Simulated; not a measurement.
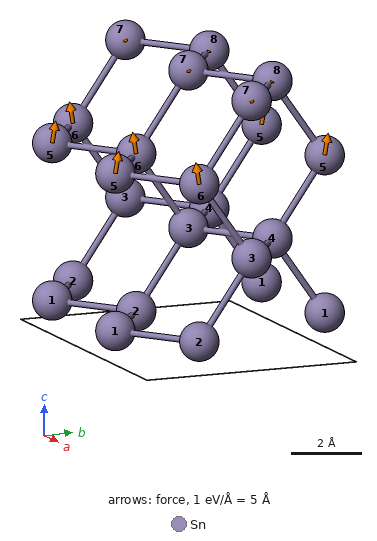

Starting geometry of a slab of composition Sn (cut from the Fd-3m phase) with the computed forces as orange arrows. Style: ball-and-stick. Shown: the 2 × 1 repeat of the cell, outlined in the plane, without the vacuum, slightly off an axis.

Case: clean slab, lower half held. The slab is the (1 1 0) face of Sn. 4 atoms are held fixed.

These are results of an electronic-structure code, DFT PBEsol, scalar-relativistic, plane waves, PAW, not measurements.

The input:
```yaml
crystal:
  lattice:
    - [4.6255804193, 0.0, 0.0]
    - [0.0, 6.5415585628, 0.0]
    - [0.0, 0.0, 23.9383706289]
  atoms:
    - { symbol: Sn, position: [0.5, 0.0, 0.3550784693] }
    - { symbol: Sn, position: [0.0, 0.25, 0.3550784693] }
    - { symbol: Sn, position: [0.0, 0.5, 0.4516928231] }
    - { symbol: Sn, position: [0.5, 0.75, 0.4516928231] }
    - { symbol: Sn, position: [0.5, 0.0, 0.5483071769] }
    - { symbol: Sn, position: [0.0, 0.25, 0.5483071769] }
    - { symbol: Sn, position: [0.0, 0.5, 0.6449215307] }
    - { symbol: Sn, position: [0.5, 0.75, 0.6449215307] }
basis:
  ecutwfc: 420
kpoints:
  mp_grid: { grid: [6, 5, 1] }
hamiltonian:
  xc: pbesol
scf:
  occupations: { method: gaussian, width: 0.1 }
output:
  forces: true
  eigenvalues: true
relax:
  adjacent_minimum: "off"
  f_tol: 0.03
  max_steps: 70
  constraints: [{ sites: [0, 1, 2, 3] }]
efield:
  axis: 3
  dipole_correction: true
  ramp_width: 0.04
```

Command:
```bash
dft run input.yaml --threads 4 --pin off --max-ram 10240MiB --backend cpu --events-out ev --progress --plain --runs-dir out
```

> Is this structure relaxed? If not, where do the atoms go?

It isn't relaxed: the largest force vector, on Sn atoms, is 0.13 eV/Å. The final displacements follow the starting forces only in part (cosine between the two patterns 0.65). The largest moves, 0.045 Å, are those of Sn5 and Sn6. Sn5 goes along the normal (+c). The lattice vectors keep their values. Some distances before and after: Sn3–Sn6 2.833 → 2.866 Å, Sn5–Sn6 2.833 → 2.839 Å. Over 2 geometry steps the energy falls by 5.2 meV per cell of the calculation. Largest force component left free by the constraints: 0.13 eV/Å at the start, 0.0022 eV/Å at the end.
